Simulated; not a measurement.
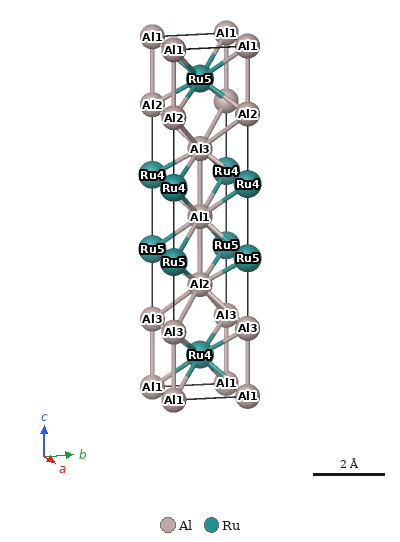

**Figure 1.** The input geometry of run A (ball-and-stick view of the cell 2 times as large as that of the calculation, set on its symmetry axes, seen slightly off an axis; atoms are numbered from 1 in the order of the input).

**Mending a single-point calculation on Al3Ru2**

System: Al3Ru2 (I4/mmm, 5 atoms in the cell).
Method of run A: DFT, PBE, plane waves, PAW, PAW set soft_1, no spin polarisation.

The structure derives from a Materials Project entry. Some settings of this run were made unusual or wrong on purpose. Text and figures count atoms from 1; the logs count them from 0 in places.

## The input, run A
```yaml
crystal:
  lattice:
    - [-1.08547238, 1.08547238, 5.02531578]
    - [1.08547238, -1.08547238, 5.02531578]
    - [1.08547238, 1.08547238, -5.02531578]
  atoms:
    - { symbol: Al, position: [0.0, 0.0, 0.0] }
    - { symbol: Al, position: [0.8061065142, 0.8061065142, 0.0] }
    - { symbol: Al, position: [0.1938934858, 0.1938934858, 0.0] }
    - { symbol: Ru, position: [0.6059929233, 0.6059929233, 0.0] }
    - { symbol: Ru, position: [0.3940070767, 0.3940070767, 0.0] }
basis:
  ecutwfc: 420
kpoints:
  mp_grid: { grid: [18, 18, 18] }
hamiltonian:
  xc: pbe
  pseudopotentials: { kind: paw, paw: { folder: soft_1 } }
scf:
  occupations: { method: gaussian, width: 0.15 }
  max_iter: 80
output:
  forces: true
  eigenvalues: true
  stress: true
```

Launched with:
```bash
dft run input.yaml --threads 4 --pin off --max-ram 8192MiB --backend cpu --events-out ev --progress --plain --runs-dir out
```

Hardware: 4 threads of Arm Neoverse V2, 24 GiB of memory available, shared host.

## Output, shortened to warnings, some set-up lines, iterations and results (run A)
```
Basis set: ecut = 420 eV, 485 PW (Γ), FFT grids on a1+a3, a2+a3, a3, exchange–correlation on 30×30×72 points (8 copies of the dense FFT grid, shifted against one another)
Symmetry: 16 space group operations
k-points: 480 of 5832
Initial density: superposition of atomic densities (chi_scale 0.1, normalization cell, long waves kept (reshape's long-wave potential 0.01 eV rms))
[...]
SCF iter   1: F=—  HF=-13278.317430 eV  |F-HF|=—  |Δ(HF+E_count)|=         —  Δρ=1.57e-1  dr2=7.89e0  ethr=3.10e-3  ⟨swp⟩=11.2  Hψ=89404  notcnv=0  defer=9
SCF iter   2: F=—  HF=-13274.197384 eV  |F-HF|=—  |Δ(HF+E_count)|=    4.12e0  Δρ=9.24e-2  dr2=2.34e0  ethr=3.10e-3  ⟨swp⟩=5.4  Hψ=28742  notcnv=0  defer=584
SCF iter   3: F=—  HF=-13273.133081 eV  |F-HF|=—  |Δ(HF+E_count)|=    1.06e0  Δρ=2.73e-2  dr2=1.35e-1  ethr=3.10e-3  ⟨swp⟩=4.9  Hψ=27953  notcnv=0  defer=556
SCF iter   4: F=—  HF=-13273.070295 eV  |F-HF|=—  |Δ(HF+E_count)|=   6.28e-2  Δρ=6.87e-3  dr2=8.40e-3  ethr=3.28e-4  ⟨swp⟩=2.3  Hψ=18164  notcnv=0  defer=506
SCF iter   5: F=—  HF=-13273.066832 eV  |F-HF|=—  |Δ(HF+E_count)|=   3.46e-3  Δρ=1.13e-3  dr2=1.65e-4  ethr=2.05e-5  ⟨swp⟩=3.0  Hψ=19942  notcnv=0  defer=505
SCF iter   6: F=—  HF=-13273.066864 eV  |F-HF|=—  |Δ(HF+E_count)|=   3.20e-5  Δρ=1.87e-4  dr2=6.14e-6  ethr=4.03e-7  ⟨swp⟩=4.3  Hψ=27877  notcnv=0  defer=505
SCF iter   7: F=—  HF=-13273.066888 eV  |F-HF|=—  |Δ(HF+E_count)|=   2.44e-5  Δρ=4.64e-5  dr2=3.84e-7  ethr=1.50e-8  ⟨swp⟩=3.3  Hψ=22580  notcnv=0  defer=510
SCF iter   8: F=-13273.066888 eV  HF=-13273.066888 eV  |F-HF|=2.47e-8  |Δ(HF+E_count)|=   1.05e-7  Δρ=8.60e-6  dr2=2.83e-8  ethr=2.44e-10  ⟨swp⟩=21.8  Hψ=94842  notcnv=0
SCF 1 converged in 8 iterations: F = -13273.066888 eV  dr2 = 2.83e-8
SCF converged after 8 iterations
Free energy (F): -13273.066888 eV
Harris-Foulkes:  -13273.066888 eV  (|F-HF|=2.47e-8)
Internal energy: -13273.058407 eV  (E = F + TS)
E sigma→0 (E₀):  -13273.062647 eV
Entropy (-TS):   -0.008481 eV (-1.696 meV/atom)
Fermi energy:    47.695821 eV
--- Per-component energies (eV) ---
  E_band       = 824.025646
  E_kinetic    = 1277.475044
  E_local      = -2115.267351  (includes V_loc(G=0)·N_el)
  E_nonlocal   = 978.827830
  E_hartree    = 975.908245
  E_xc         = -525.178347
  E_vxc        = -609.455517  (∫ρ·V_xc dr)
  E_paw        = -8474.059692  (= ΣΔE_a)
  E_vpaw       = -659.378427  (= ΣTr[D̂ρ^β])
  E_aug_tail   = 0.001340  (compensation charges beyond the density's cutoff)
  E_ewald      = -5390.765477
  E_smearing   = -0.008481  (= −TS)
  E_closure    = 0.000000  (closes the sum)
  Σ components = -13273.066888   (vs F -13273.066888, Δ=0.00e0)
--- Forces (eV/Å), atoms counted from 1 ---
  atom   1  Al    -0.00000000     0.00000000     0.00000000
  atom   2  Al    -0.00000000     0.00000000   -15.22914715
  atom   3  Al     0.00000000     0.00000000    15.22914715
  atom   4  Ru     0.00000000     0.00000000    -3.37574741
  atom   5  Ru     0.00000000     0.00000000     3.37574741
  max |Σ_I F_I| component: 3.11e-15 eV/Å
--- Stress (GPa, compression-positive) ---
     1709.609995      -0.000000       0.000000
       -0.000000    1709.609995       0.000000
        0.000000      -0.000000    1692.591758
  P = ⅓ Tr σ = 1703.9372 GPa (17039.372 kbar)
```

What went wrong, and how is the input to be mended?

Answer. The input was spoiled on purpose: a lattice far too small (`crystal.lattice`). The atoms are squeezed together and the pressure is enormous. The program still converged; that alone doesn't make its numbers results for the intended system.

A run of the same system that converges differs from this input as follows (lines with − go, lines with + come):
```diff
-    - [-1.08547238, 1.08547238, 5.02531578]
-    - [1.08547238, -1.08547238, 5.02531578]
-    - [1.08547238, 1.08547238, -5.02531578]
+    - [-1.5506748264, 1.5506748264, 7.1790225487]
+    - [1.5506748264, -1.5506748264, 7.1790225487]
+    - [1.5506748264, 1.5506748264, -7.1790225487]
-  max_iter: 80
```

## Output, shortened to warnings, some set-up lines, iterations and results (run B)
```
Basis set: ecut = 420 eV, 1379 PW (Γ), FFT grids on a1+a3, a2+a3, a3, exchange–correlation on 48×48×108 points (8 copies of the dense FFT grid, shifted against one another)
Symmetry: 16 space group operations
k-points: 480 of 5832
Initial density: superposition of atomic densities (chi_scale 0.1, normalization cell, long waves kept (reshape's long-wave potential 0.09 eV rms))
[...]
SCF iter   1: F=—  HF=-13375.846451 eV  |F-HF|=—  |Δ(HF+E_count)|=         —  Δρ=1.16e-1  dr2=1.47e1  ethr=3.10e-3  ⟨swp⟩=6.2  Hψ=55831  notcnv=0
SCF iter   2: F=—  HF=-13373.890984 eV  |F-HF|=—  |Δ(HF+E_count)|=    1.96e0  Δρ=5.25e-2  dr2=3.03e0  ethr=3.10e-3  ⟨swp⟩=2.7  Hψ=27542  notcnv=0  defer=502
SCF iter   3: F=—  HF=-13373.393711 eV  |F-HF|=—  |Δ(HF+E_count)|=   4.97e-1  Δρ=8.26e-3  dr2=6.47e-2  ethr=3.10e-3  ⟨swp⟩=2.2  Hψ=19331  notcnv=0  defer=502
SCF iter   4: F=—  HF=-13373.382344 eV  |F-HF|=—  |Δ(HF+E_count)|=   1.14e-2  Δρ=1.49e-3  dr2=2.85e-3  ethr=1.58e-4  ⟨swp⟩=1.1  Hψ=16497  notcnv=0  defer=496
SCF iter   5: F=—  HF=-13373.381592 eV  |F-HF|=—  |Δ(HF+E_count)|=   7.51e-4  Δρ=3.84e-4  dr2=1.37e-4  ethr=6.95e-6  ⟨swp⟩=2.1  Hψ=17487  notcnv=0  defer=496
SCF iter   6: F=—  HF=-13373.381541 eV  |F-HF|=—  |Δ(HF+E_count)|=   5.16e-5  Δρ=8.34e-5  dr2=6.58e-6  ethr=3.35e-7  ⟨swp⟩=2.0  Hψ=17110  notcnv=0  defer=496
SCF iter   7: F=—  HF=-13373.381518 eV  |F-HF|=—  |Δ(HF+E_count)|=   2.22e-5  Δρ=2.42e-5  dr2=4.39e-7  ethr=1.60e-8  ⟨swp⟩=2.3  Hψ=19006  notcnv=0  defer=496
SCF iter   8: F=-13373.381518 eV  HF=-13373.381518 eV  |F-HF|=1.67e-8  |Δ(HF+E_count)|=   1.30e-7  Δρ=4.43e-6  dr2=1.98e-8  ethr=2.44e-10  ⟨swp⟩=9.6  Hψ=55932  notcnv=0
SCF 1 converged in 8 iterations: F = -13373.381518 eV  dr2 = 1.98e-8
SCF converged after 8 iterations
Free energy (F): -13373.381518 eV
Harris-Foulkes:  -13373.381518 eV  (|F-HF|=1.67e-8)
Internal energy: -13373.365394 eV  (E = F + TS)
E sigma→0 (E₀):  -13373.373456 eV
Entropy (-TS):   -0.016125 eV (-3.225 meV/atom)
Fermi energy:    14.296334 eV
--- Per-component energies (eV) ---
  E_band       = -281.822126
  E_kinetic    = 999.258902
  E_local      = -4144.006864  (includes V_loc(G=0)·N_el)
  E_nonlocal   = 859.915207
  E_hartree    = 1556.857950
  E_xc         = -457.090498
  E_vxc        = -522.737542  (∫ρ·V_xc dr)
  E_paw        = -8414.765600  (= ΣΔE_a)
  E_vpaw       = -587.979009  (= ΣTr[D̂ρ^β])
  E_aug_tail   = 0.001345  (compensation charges beyond the density's cutoff)
  E_ewald      = -3773.535836
  E_smearing   = -0.016125  (= −TS)
  E_closure    = -0.000000  (closes the sum)
  Σ components = -13373.381518   (vs F -13373.381518, Δ=0.00e0)
--- Forces (eV/Å), atoms counted from 1 ---
  atom   1  Al    -0.00000000     0.00000000     0.00000000
  atom   2  Al     0.00000000     0.00000000    -0.00788634
  atom   3  Al     0.00000000    -0.00000000     0.00788634
  atom   4  Ru     0.00000000     0.00000000     0.00047776
  atom   5  Ru     0.00000000    -0.00000000    -0.00047776
  max |Σ_I F_I| component: 3.69e-18 eV/Å
--- Stress (GPa, compression-positive) ---
        0.038462      -0.000000       0.000000
       -0.000000       0.038462      -0.000000
        0.000000       0.000000       0.045771
  P = ⅓ Tr σ = 0.0409 GPa (0.409 kbar)
```

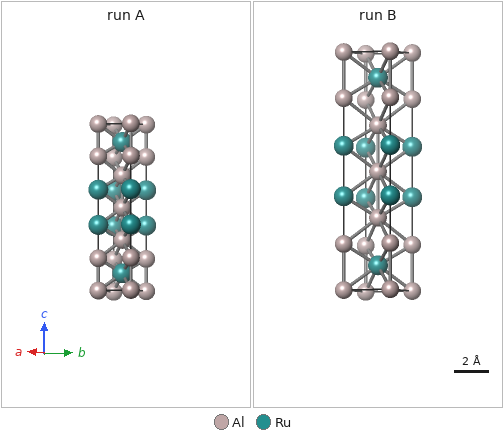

**Figure 2.** The two input geometries at one scale (ball-and-stick view of the cell 2 times as large as that of the calculation, set on its symmetry axes, seen at an oblique angle). No atom moves by more than 0.005 Å relative to the cell. The volume changes by +191.5 %, with a = b 2.171 → 3.101 Å (+42.9 %), c 10.051 → 14.358 Å (+42.9 %). Among the contacts that change: Al–Al 1.949 → 2.784 Å, Al–Al 1.905 → 2.721 Å, Al–Ru 1.869 → 2.669 Å, Al–Ru 1.771 → 2.530 Å.

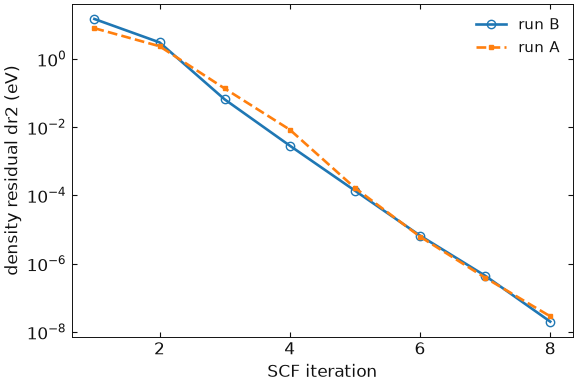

**Figure 3.** Convergence of the two runs: density residual dr2 against the SCF iteration. Run B takes 8 iterations in all, and run A takes 8.

## The two runs side by side

```tsv
quantity	run A	run B
outcome	converged	converged
free energy per atom (eV)	−2654.6134	−2674.6763
energy per atom, smearing taken to zero (eV)	−2654.6125	−2674.6747
gap on the mesh (eV)	0.00	0.00
pressure (GPa)	1703.94	0.04
volume per atom (Å³)	4.74	13.81
largest force (eV/Å)	15.229	0.008
SCF iterations	8	8
irreducible k-points	480	480
plane waves at Γ	485	1379
wall time (shared host)	5.1 s	9.8 s
```

With the same functional and potentials, run B lies 20062.9 meV per atom lower. The pressure goes from 1703.94 to 0.04 GPa. The largest force goes from 15.229 to 0.008 eV/Å. The volume per atom goes from 4.74 to 13.81 Å³. The number of SCF iterations is the same. The plane waves at Γ go from 485 to 1379. On the same kind of shared host run B took about 1.9 times as long.
